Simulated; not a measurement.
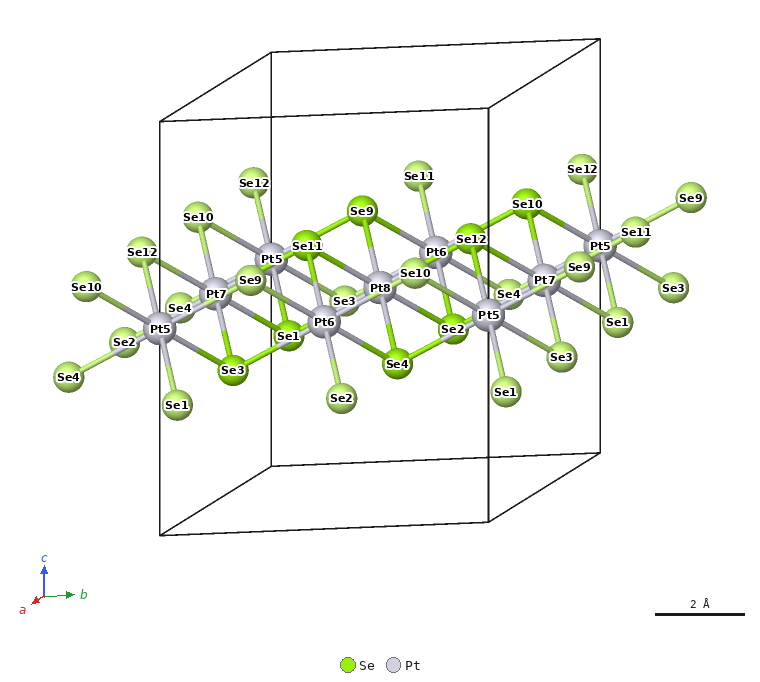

Figure 1. The structure as given in the input (ball-and-stick view of the cell of the calculation, with the vacuum cut short, seen slightly off an axis; neighbours outside the cell are drawn fainter; atoms are numbered from 1 in the order of the input).

## Run report: PtSe2, single-point calculation (part 1 of 2)

System: PtSe2 (slab, 12 atoms in the cell).
Method: DFT PBE+D3(BJ), scalar-relativistic, plane waves, PAW, no spin polarisation.

The structure derives from an entry of the Crystallography Open Database. It belongs to a series of runs on one base structure; here: the slab at its places in the relaxed adsorbed structure. Figures and captions count atoms from 1; the log counts them from 0 in places.

Input file:
```yaml
crystal:
  lattice:
    - [7.5434048737, 0.0, 0.0]
    - [-3.7717024368, 6.5327802516, 0.0]
    - [0.0, 0.0, 20.5608116858]
  atoms:
    - { symbol: Se, position: [0.3333333333, 0.1666666667, 0.3890896975] }
    - { symbol: Se, position: [0.3333333333, 0.6666666667, 0.3890896975] }
    - { symbol: Se, position: [0.8333333333, 0.1666666667, 0.3890896975] }
    - { symbol: Se, position: [0.8333333333, 0.6666666667, 0.3890896975] }
    - { symbol: Pt, position: [-4.96763e-05, -0.0001156077, 0.4518268908] }
    - { symbol: Pt, position: [6.27162e-05, 0.5000837498, 0.4518299772] }
    - { symbol: Pt, position: [0.4999658865, -0.0001055896, 0.4518691733] }
    - { symbol: Pt, position: [0.5000078878, 0.5001026525, 0.4513891337] }
    - { symbol: Se, position: [0.1680997651, 0.3339881304, 0.5141057119] }
    - { symbol: Se, position: [0.1664108528, 0.8332350992, 0.5144562592] }
    - { symbol: Se, position: [0.6662314139, 0.3340388783, 0.514109879] }
    - { symbol: Se, position: [0.6662377353, 0.8321861532, 0.5142216119] }
basis:
  ecutwfc: 420
kpoints:
  mp_grid: { grid: [3, 3, 1] }
hamiltonian:
  xc: pbe
  dispersion: d3bj
scf:
  occupations: { method: gaussian, width: 0.1 }
output:
  forces: true
  eigenvalues: true
  write_density: true
  volumetric_format: npy
efield:
  axis: 3
  dipole_correction: true
  ramp_width: 0.04
```

Run as:
```bash
dft run input.yaml --threads 4 --pin off --max-ram 10240MiB --backend cpu --events-out ev --progress --plain --runs-dir out
```

The program's output:
```
Engine: dft, aarch64-unknown-linux-gnu
Pseudopotentials: kind: paw
Pseudopotential: Se, paw, valence charge 16, recommended cutoff 420 eV (normal), Se.paw
Pseudopotential: Pt, paw, valence charge 18, recommended cutoff 420 eV (normal), Pt.paw
Functional definition: PBE
  parameter kappa = 0.804
  parameter beta = 0.06672455060314922
  exchange = pbe_x(kappa = kappa, mu = beta*pi^2/3)
  correlation = pbe_c(beta = beta)
Crystal: 12 atoms, lattice volume = 1013.225 Å³
Basis set: ecut = 420 eV, 19833 PW (Γ), exchange–correlation on 108×108×288 points (8 copies of the dense FFT grid, shifted against one another)
Bands: 120, of which v1, the nominal top of the filled ones, is band 100 counted from 1 (99 counted from 0)
Symmetry: 1 space group operations
Space group: P1 (ITA 1), of the structure as read, at distance tolerance 1.0e-4 Å
k-points: 5 of 9 (time reversal used)
Non-local potential: Se, projectors of the file, l = 0: 2, l = 1: 2, l = 2: 3, l = 3: 1
Non-local potential: Pt, projectors of the file, l = 0: 3, l = 1: 2, l = 2: 2, l = 3: 1
PAW form: soft (Blöchl's): semilocal exchange-correlation on the pseudo side does not see the compensation charge
PAW one-centre angular grid: Se, 590 points (default); XC on 64 Gauss nodes
PAW one-centre angular grid: Pt, 590 points (default); XC on 64 Gauss nodes
Initial density: superposition of atomic densities (neutral atoms: chi_scale 0, normalization atom), corrected by the library's trained network
Initial wavefunctions: pseudopotential atomic-orbital guess
Functional: x = pbe(κ = 0.804, μ = 0.2195149727645171), c = pbe(β = 0.06672455060314922)
SCF iter   1: F=—  HF=-93852.909409 eV  |F-HF|=—  |Δ(HF+E_count)|=         —  Δρ=1.59e-3  dr2=2.56e-2  ethr=1.77e-3  p=-0.000 e·Å  D=-3.23e-5 V/Å  ΔV_dip=0.00 eV  dr2_dipole=5.21e-7  V_vac-E_F(+/−)=4.89/4.88 eV  ⟨swp⟩=7.8  Hψ=2320  notcnv=0  defer=6
efield: sawtooth ramp at fractional position 0.9318 (placed from the atoms, in the widest stretch of the axis that holds none; the zero of the levels goes with the place), width 0.0400; the density the first Hamiltonian is built on has a dipole p = -0.000 e·Å; the dipole correction subtracts the counter field D = -3.23e-5 V/Å, which shifts the + side's vacuum level by +0.00 eV against the − side's; the planar-averaged density in the ramp window peaks in size at 4.7e-6 e/Å³
preconditioner: auto → Resta (q_TF=auto, 2.082 Å⁻¹)  ε∞=2.4  [insulator: Δε(μ)=1.664 eV  Ē_g=9.166 eV  σ=0.100 eV  W_gap=1.00  n_scr=174 (ndim 8)  ℏωp=10.9 eV  f_vac=0.715  D(μ)=0.00/eV (n_scr^D=0)  ε∞_Penn≈2.4  vacuum switching on, ρ_ref=6.1e-3 e/Å³]
SCF iter   2: F=—  HF=-93852.906084 eV  |F-HF|=—  |Δ(HF+E_count)|=   3.32e-3  Δρ=8.71e-4  dr2=1.13e-2  ethr=1.28e-5  p=-0.001 e·Å  D=-1.13e-4 V/Å  ΔV_dip=0.00 eV  dr2_dipole=1.36e-6  V_vac-E_F(+/−)=4.92/4.92 eV  ⟨swp⟩=3.2  Hψ=1284  notcnv=0  defer=11
SCF iter   3: F=—  HF=-93852.905083 eV  |F-HF|=—  |Δ(HF+E_count)|=   1.00e-3  Δρ=4.62e-4  dr2=1.90e-3  ethr=5.65e-6  p=0.000 e·Å  D=1.73e-7 V/Å  ΔV_dip=-0.00 eV  dr2_dipole=1.27e-6  V_vac-E_F(+/−)=4.90/4.90 eV  ⟨swp⟩=2.0  Hψ=717  notcnv=0  defer=11
SCF iter   4: F=—  HF=-93852.905339 eV  |F-HF|=—  |Δ(HF+E_count)|=   2.56e-4  Δρ=1.71e-4  dr2=3.25e-4  ethr=9.50e-7  p=-0.001 e·Å  D=-1.82e-4 V/Å  ΔV_dip=0.00 eV  dr2_dipole=1.04e-5  V_vac-E_F(+/−)=4.91/4.90 eV  ⟨swp⟩=2.0  Hψ=612  notcnv=0  defer=11
SCF iter   5: F=—  HF=-93852.905437 eV  |F-HF|=—  |Δ(HF+E_count)|=   9.83e-5  Δρ=6.03e-5  dr2=1.64e-4  ethr=1.62e-7  p=0.001 e·Å  D=2.15e-4 V/Å  ΔV_dip=-0.00 eV  dr2_dipole=3.12e-5  V_vac-E_F(+/−)=4.91/4.91 eV  ⟨swp⟩=2.0  Hψ=753  notcnv=0  defer=11
SCF iter   6: F=—  HF=-93852.905425 eV  |F-HF|=—  |Δ(HF+E_count)|=   1.19e-5  Δρ=1.83e-5  dr2=4.57e-6  ethr=8.22e-8  p=-0.000 e·Å  D=-3.26e-5 V/Å  ΔV_dip=0.00 eV  dr2_dipole=4.36e-10  V_vac-E_F(+/−)=4.91/4.91 eV  ⟨swp⟩=2.0  Hψ=616  notcnv=0  defer=11
SCF iter   7: F=—  HF=-93852.905426 eV  |F-HF|=—  |Δ(HF+E_count)|=   1.41e-6  Δρ=1.19e-5  dr2=2.79e-6  ethr=2.29e-9  p=-0.000 e·Å  D=-2.22e-5 V/Å  ΔV_dip=0.00 eV  dr2_dipole=3.95e-8  V_vac-E_F(+/−)=4.91/4.91 eV  ⟨swp⟩=2.8  Hψ=1024  notcnv=0  defer=11
SCF iter   8: F=—  HF=-93852.905426 eV  |F-HF|=—  |Δ(HF+E_count)|=   1.35e-7  Δρ=3.89e-6  dr2=1.84e-7  ethr=1.39e-9  p=-0.000 e·Å  D=-3.07e-5 V/Å  ΔV_dip=0.00 eV  dr2_dipole=6.56e-12  V_vac-E_F(+/−)=4.91/4.91 eV  ⟨swp⟩=2.0  Hψ=715  notcnv=0  defer=11
SCF iter   9: F=-93852.905427 eV  HF=-93852.905427 eV  |F-HF|=6.06e-8  |Δ(HF+E_count)|=   2.59e-7  Δρ=1.20e-6  dr2=2.64e-8  ethr=5.00e-11  p=-0.000 e·Å  D=-3.17e-5 V/Å  ΔV_dip=0.00 eV  dr2_dipole=3.54e-12  V_vac-E_F(+/−)=4.91/4.91 eV  ⟨swp⟩=14.0  Hψ=2758  notcnv=0
SCF 1 converged in 9 iterations: F = -93852.905427 eV  dr2 = 2.64e-8
  greatest PAW one-centre occupation: 1.000 electrons in one spin orbital (limit 2), on the Pt atom at site 7 (counted from 0), in its partial waves of l = 0
```

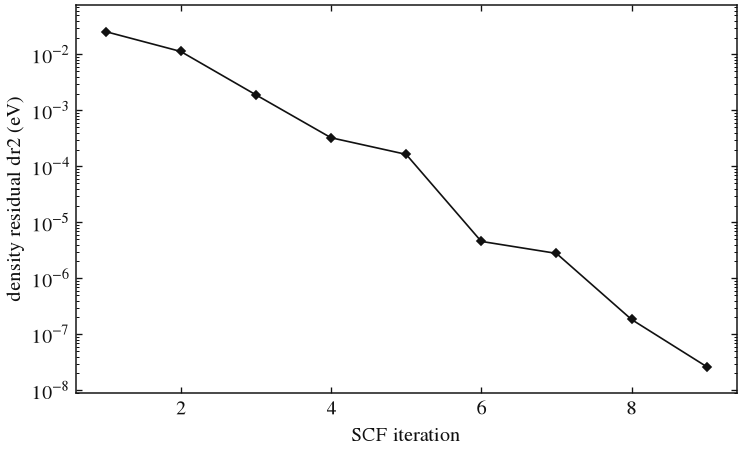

Figure 2. Convergence of the self-consistent field: density residual dr2 against the SCF iteration. The residual falls at every step.

```
SCF converged after 9 iterations
Free energy (F): -93852.905427 eV
Harris-Foulkes:  -93852.905427 eV  (|F-HF|=6.06e-8)
Internal energy: -93852.905427 eV  (E = F + TS)
E sigma→0 (E₀):  -93852.905427 eV
Fermi energy:    -0.611340 eV
Dipole field:    D = -0.000033 V/Å  (p = -0.000184 e·Å, saw-weighted, corrected)
Work function:   Φ+ = 4.9110 eV   Φ− = 4.9103 eV
Levels:          The Fermi level and band energies are counted from a zero that moves with the ramp; work functions are not
--- Per-component energies (eV) ---
  E_band       = -6530.888058
  E_kinetic    = 3488.892080
  E_local      = -191336.701605  (includes V_loc(G=0)·N_el)
  E_nonlocal   = -3963.439657
  E_hartree    = 93342.350923
  E_xc         = -1877.302703
  E_vxc        = -1991.999599  (∫ρ·V_xc dr)
  E_paw        = -53111.013520  (= ΣΔE_a)
  E_vpaw       = 587.619827  (= ΣTr[D̂ρ^β])
  E_aug_tail   = -0.004008  (compensation charges beyond the density's cutoff)
  E_efield     = 0.000000  (sawtooth field / dipole correction)
  E_vefield    = -0.000012  (∫n·V_field dr)
  E_ewald      = 59607.795001
  E_disp       = -3.481937  (pairwise vdW)
  E_smearing   = -0.000000  (= −TS)
  E_closure    = 0.000000  (closes the sum)
  Σ components = -93852.905427   (vs F -93852.905427, Δ=0.00e0)
--- Forces (eV/Å), atoms counted from 1 ---
  atom   1  Se     0.00355342    -0.03622812    -0.00926765
  atom   2  Se    -0.02944113     0.02148600    -0.01103843
  atom   3  Se    -0.00097229    -0.00256857     0.02894361
  atom   4  Se     0.02827901     0.01629727    -0.01500577
  atom   5  Pt     0.00686198     0.01281125    -0.03217009
  atom   6  Pt     0.00218915    -0.00405163    -0.03641790
  atom   7  Pt    -0.01081463     0.00820573    -0.03191817
  atom   8  Pt     0.01561935    -0.00812690     0.00417339
  atom   9  Se    -0.06202351    -0.03236820     0.03990032
  atom  10  Se     0.01385451     0.00474621    -0.00017891
  atom  11  Se     0.04169485    -0.03378684     0.03935728
  atom  12  Se    -0.00880126     0.05358421     0.02357923
  max |Σ_I F_I| component: 4.31e-5 eV/Å
--- Band table (eV; the first three rows and the last of 5) ---
  k-point 0: bands = ["-99.8423", "-99.8260", "-99.8255", "-99.8235", "-54.0857", "-54.0849", "-54.0693", "-54.0685", "-54.0678", "-54.0651", "-54.0624", "-54.0611", "-53.9753", "-53.9582", "-53.9575", "-53.9554", "-48.7790", "-48.7790", "-48.7785", "-48.7785", "-48.7783", "-48.7781", "-48.7778", "-48.7777", "-48.7761", "-48.7761", "-48.7756", "-48.7755", "-48.7748", "-48.7748", "-48.7728", "-48.7728", "-48.7402", "-48.7399", "-48.7397", "-48.7396", "-48.7393", "-48.7389", "-48.7387", "-48.7383", "-48.7372", "-48.7371", "-48.7367", "-48.7364", "-48.7359", "-48.7358", "-48.7342", "-48.7341", "-48.7249", "-48.7247", "-48.7240", "-48.7236", "-48.7228", "-48.7222", "-48.7215", "-48.7197", "-15.3610", "-13.9326", "-13.9322", "-13.9315", "-13.7842", "-13.7826", "-13.7733", "-13.5359", "-7.4136", "-7.4129", "-7.4116", "-6.5002", "-6.4996", "-6.3574", "-6.0025", "-6.0010", "-5.9855", "-5.2474", "-5.2355", "-5.2341", "-5.0914", "-5.0906", "-5.0899", "-4.2188", "-4.2184", "-3.7419", "-3.7407", "-3.7326", "-3.6945", "-3.6825", "-3.6812", "-3.3686", "-3.3628", "-3.3613", "-3.3227", "-3.3193", "-3.3183", "-2.7330", "-2.7316", "-2.7287", "-2.5840", "-1.9515", "-1.5023", "-1.5013", "0.9040", "0.9078", "0.9094", "1.2671", "1.2748", "1.2762", "1.4928", "1.4942", "3.0661", "3.2878", "3.2912", "3.3168", "3.8275", "4.1636", "4.3547", "4.7888", "4.7918", "4.7925", "5.2092", "5.5784"]
```

The PBE+D3(BJ) single point behind this (12 atoms in its input) took 18 s (wall time) on 4 threads of Arm Neoverse V2, with a peak memory of 2.5 GiB. The host was shared, so the time is rough. The program was a development build.
